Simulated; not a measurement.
**Two runs on AlRu**

System: AlRu (I4/mmm, 4 atoms in the cell).
Method of the first run: DFT PBEsol, scalar-relativistic, plane waves, PAW, no spin polarisation.

The structure derives from an entry of the Crystallography Open Database. Text and figures count atoms from 1; the logs count them from 0 in places.

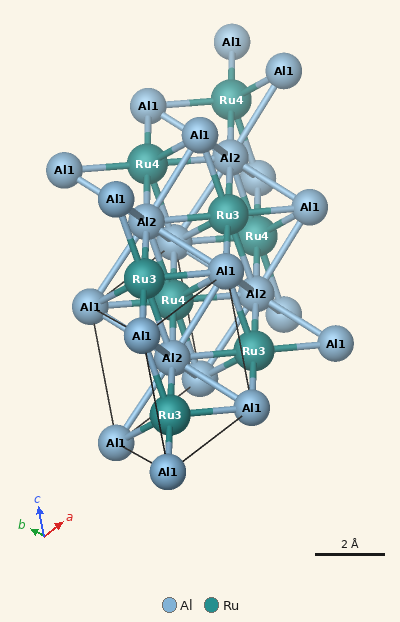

**Figure 1.** The structure as given in the input (ball-and-stick view of the cell of the calculation, repeated 2 × 1 × 2, seen slightly off an axis; atoms are numbered from 1 in the order of the input). An atom can appear more than once, as a periodic image.

Input file, the first run:
```yaml
crystal:
  lattice:
    - [-2.9764078218, 0.0, -2.9764078218]
    - [0.0, -2.9764078218, -2.9764078218]
    - [-2.9764078218, -2.9764078218, 0.0]
  atoms:
    - { symbol: Al, position: [-0.0041996933, 0.0041996933, 0.0041996933] }
    - { symbol: Al, position: [0.5041996933, 0.4958003067, 0.4958003067] }
    - { symbol: Ru, position: [0.25, 0.25, 0.25] }
    - { symbol: Ru, position: [0.75, 0.75, 0.75] }
basis:
  ecutwfc: 420
kpoints:
  mp_grid: { grid: [18, 18, 18] }
hamiltonian:
  xc: pbesol
scf:
  occupations: { method: gaussian, width: 0.15 }
output:
  forces: true
  stress: true
  eigenvalues: true
  write_density: true
  write_potential: true
  elf: true
  volumetric_format: npy
```

Command:
```bash
dft run input.yaml --threads 2 --pin off --max-ram 5120MiB --backend cpu --events-out ev --progress --plain --runs-dir out
```

Hardware: 2 threads of Intel Xeon @ 2.50GHz (Skylake/Cascade Lake), 32 GiB of memory available, shared host.

Output, shortened to warnings, some set-up lines, iterations and results (the first run):
```
Basis set: ecut = 420 eV, 965 PW (Γ), exchange–correlation on 60×60×60 points (8 copies of the dense FFT grid, shifted against one another)
Symmetry: 16 space group operations
k-points: 480 of 5832
Initial density: superposition of atomic densities (neutral atoms: chi_scale 0, normalization atom), corrected by the library's trained network
[...]
SCF iter   1: F=—  HF=-12684.633492 eV  |F-HF|=—  |Δ(HF+E_count)|=         —  Δρ=9.03e-3  dr2=4.91e-2  ethr=1.77e-3  ⟨swp⟩=5.3  Hψ=46382  notcnv=0
SCF iter   2: F=—  HF=-12684.624276 eV  |F-HF|=—  |Δ(HF+E_count)|=   9.22e-3  Δρ=3.50e-3  dr2=7.36e-3  ethr=1.29e-4  ⟨swp⟩=1.0  Hψ=14881  notcnv=0
SCF iter   3: F=—  HF=-12684.622762 eV  |F-HF|=—  |Δ(HF+E_count)|=   1.51e-3  Δρ=5.66e-4  dr2=7.41e-5  ethr=1.94e-5  ⟨swp⟩=2.0  Hψ=15703  notcnv=0
SCF iter   4: F=—  HF=-12684.622804 eV  |F-HF|=—  |Δ(HF+E_count)|=   4.18e-5  Δρ=5.74e-5  dr2=1.85e-6  ethr=1.95e-7  ⟨swp⟩=2.2  Hψ=17106  notcnv=0
SCF iter   5: F=—  HF=-12684.622804 eV  |F-HF|=—  |Δ(HF+E_count)|=   2.00e-7  Δρ=2.23e-5  dr2=3.38e-7  ethr=4.86e-9  ⟨swp⟩=2.1  Hψ=16129  notcnv=0
SCF iter   6: F=-12684.622804 eV  HF=-12684.622804 eV  |F-HF|=4.15e-9  |Δ(HF+E_count)|=   9.26e-8  Δρ=4.52e-6  dr2=9.10e-9  ethr=2.63e-10  ⟨swp⟩=8.2  Hψ=67220  notcnv=0
SCF 1 converged in 6 iterations: F = -12684.622804 eV  dr2 = 9.10e-9
SCF converged after 6 iterations
Free energy (F): -12684.622804 eV
Harris-Foulkes:  -12684.622804 eV  (|F-HF|=4.15e-9)
Internal energy: -12684.587593 eV  (E = F + TS)
E sigma→0 (E₀):  -12684.605199 eV
Entropy (-TS):   -0.035211 eV (-8.803 meV/atom)
Fermi energy:    16.293522 eV
--- Per-component energies (eV) ---
  E_band       = -233.380628
  E_kinetic    = 1087.698067
  E_local      = -3568.938160  (includes V_loc(G=0)·N_el)
  E_nonlocal   = 713.294804
  E_hartree    = 1265.635013
  E_xc         = -462.049812
  E_vxc        = -541.263511  (∫ρ·V_xc dr)
  E_paw        = -7710.841974  (= ΣΔE_a)
  E_vpaw       = -455.439549  (= ΣTr[D̂ρ^β])
  E_aug_tail   = -0.000385  (compensation charges beyond the density's cutoff)
  E_ewald      = -4009.930017
  E_core_change = 0.544870  (= ΣΔE_core)
  E_smearing   = -0.035211  (= −TS)
  E_closure    = -0.000000  (closes the sum)
  Σ components = -12684.622804   (vs F -12684.622804, Δ=0.00e0)
--- Forces (eV/Å), atoms counted from 1 ---
  atom   1  Al     0.00000000     0.29417251     0.00000000
  atom   2  Al     0.00000000    -0.29417251     0.00000000
  atom   3  Ru    -0.00000000     0.00000000    -0.00000000
  atom   4  Ru    -0.00000000     0.00000000    -0.00000000
  max |Σ_I F_I| component: 5.55e-17 eV/Å
--- Stress (GPa, compression-positive) ---
        0.028205       0.000000       0.000000
        0.000000       0.044847       0.000000
        0.000000       0.000000       0.028205
  P = ⅓ Tr σ = 0.0338 GPa (0.338 kbar)
```

The input of the second run differs as follows (lines with − go, lines with + come):
```diff
-    - { symbol: Al, position: [-0.0041996933, 0.0041996933, 0.0041996933] }
-    - { symbol: Al, position: [0.5041996933, 0.4958003067, 0.4958003067] }
+    - { symbol: Al, position: [0.0335975464, -0.0335975464, -0.0335975464] }
+    - { symbol: Al, position: [0.4664024536, 0.5335975464, 0.5335975464] }
```

How does the second run compare with the first run?

With the same functional and potentials, the second run lies 122.6 meV per atom higher. The pressure goes from 0.03 to 3.92 GPa. The largest force goes from 0.294 to 2.634 eV/Å. The number of SCF iterations is the same.

Output, shortened to warnings, some set-up lines, iterations and results (the second run):
```
Basis set: ecut = 420 eV, 965 PW (Γ), exchange–correlation on 60×60×60 points (8 copies of the dense FFT grid, shifted against one another)
Symmetry: 16 space group operations
k-points: 480 of 5832
Initial density: superposition of atomic densities (neutral atoms: chi_scale 0, normalization atom), corrected by the library's trained network
[...]
SCF iter   1: F=—  HF=-12684.142468 eV  |F-HF|=—  |Δ(HF+E_count)|=         —  Δρ=8.63e-3  dr2=4.37e-2  ethr=1.77e-3  ⟨swp⟩=5.4  Hψ=47774  notcnv=0
SCF iter   2: F=—  HF=-12684.133982 eV  |F-HF|=—  |Δ(HF+E_count)|=   8.49e-3  Δρ=3.45e-3  dr2=6.95e-3  ethr=1.15e-4  ⟨swp⟩=1.0  Hψ=14899  notcnv=0
SCF iter   3: F=—  HF=-12684.132465 eV  |F-HF|=—  |Δ(HF+E_count)|=   1.52e-3  Δρ=6.07e-4  dr2=1.48e-4  ethr=1.83e-5  ⟨swp⟩=2.0  Hψ=15431  notcnv=0
SCF iter   4: F=—  HF=-12684.132443 eV  |F-HF|=—  |Δ(HF+E_count)|=   2.19e-5  Δρ=7.49e-5  dr2=2.80e-6  ethr=3.90e-7  ⟨swp⟩=2.2  Hψ=19127  notcnv=0
SCF iter   5: F=—  HF=-12684.132482 eV  |F-HF|=—  |Δ(HF+E_count)|=   3.91e-5  Δρ=2.68e-5  dr2=5.77e-7  ethr=7.37e-9  ⟨swp⟩=2.1  Hψ=19455  notcnv=0
SCF iter   6: F=-12684.132482 eV  HF=-12684.132482 eV  |F-HF|=9.00e-9  |Δ(HF+E_count)|=   1.69e-7  Δρ=6.32e-6  dr2=1.79e-8  ethr=2.63e-10  ⟨swp⟩=6.5  Hψ=73314  notcnv=0
SCF 1 converged in 6 iterations: F = -12684.132482 eV  dr2 = 1.79e-8
SCF converged after 6 iterations
Free energy (F): -12684.132482 eV
Harris-Foulkes:  -12684.132482 eV  (|F-HF|=9.00e-9)
Internal energy: -12684.096586 eV  (E = F + TS)
E sigma→0 (E₀):  -12684.114534 eV
Entropy (-TS):   -0.035895 eV (-8.974 meV/atom)
Fermi energy:    16.272022 eV
--- Per-component energies (eV) ---
  E_band       = -234.703348
  E_kinetic    = 1089.116213
  E_local      = -3578.489970  (includes V_loc(G=0)·N_el)
  E_nonlocal   = 714.029362
  E_hartree    = 1269.068891
  E_xc         = -462.377001
  E_vxc        = -541.657326  (∫ρ·V_xc dr)
  E_paw        = -7711.181631  (= ΣΔE_a)
  E_vpaw       = -455.832026  (= ΣTr[D̂ρ^β])
  E_aug_tail   = -0.000403  (compensation charges beyond the density's cutoff)
  E_ewald      = -4004.806917
  E_core_change = 0.544870  (= ΣΔE_core)
  E_smearing   = -0.035895  (= −TS)
  E_closure    = -0.000000  (closes the sum)
  Σ components = -12684.132482   (vs F -12684.132482, Δ=0.00e0)
--- Forces (eV/Å), atoms counted from 1 ---
  atom   1  Al     0.00000000    -2.63439827     0.00000000
  atom   2  Al     0.00000000     2.63439827     0.00000000
  atom   3  Ru    -0.00000000     0.00000000     0.00000000
  atom   4  Ru    -0.00000000     0.00000000    -0.00000000
  max |Σ_I F_I| component: 1.10e-28 eV/Å
--- Stress (GPa, compression-positive) ---
        3.395316       0.000000      -0.000000
        0.000000       4.967149       0.000000
       -0.000000       0.000000       3.395316
  P = ⅓ Tr σ = 3.9193 GPa (39.193 kbar)
```

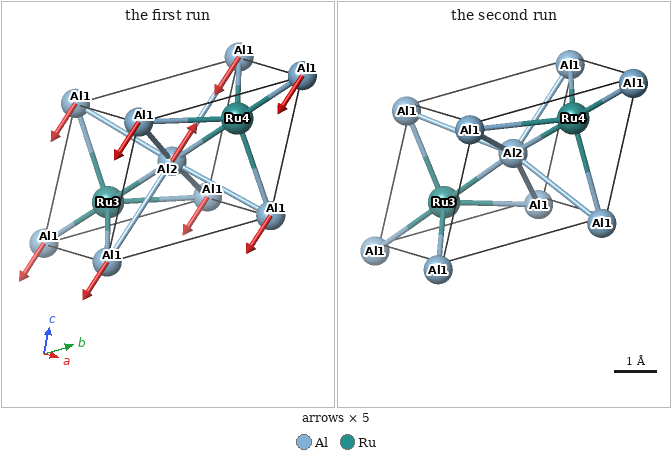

**Figure 2.** The two input geometries at one scale (ball-and-stick view of the cell of the calculation, seen slightly off an axis). The red arrows on the first give the shifts of the atoms relative to the cell, magnified 5 times. The largest moves, 0.22 Å, are those of Al1 and Al2. Ru stays in place. The cell stays as it was. Among the contacts that change: Al1–Al2 3.026 → 2.576 Å, Al1–Ru3 2.563 → 2.698 Å.

The two runs side by side:

```csv
quantity,the first run,the second run
outcome,converged,converged
free energy per atom (eV),−3171.1557,−3171.0331
"energy per atom, smearing taken to zero (eV)",−3171.1513,−3171.0286
gap on the mesh (eV),0.00,0.00
pressure (GPa),0.03,3.92
largest force (eV/Å),0.294,2.634
SCF iterations,6,6
irreducible k-points,480,480
plane waves at Γ,965,965
wall time (shared host),16 s,16 s
```
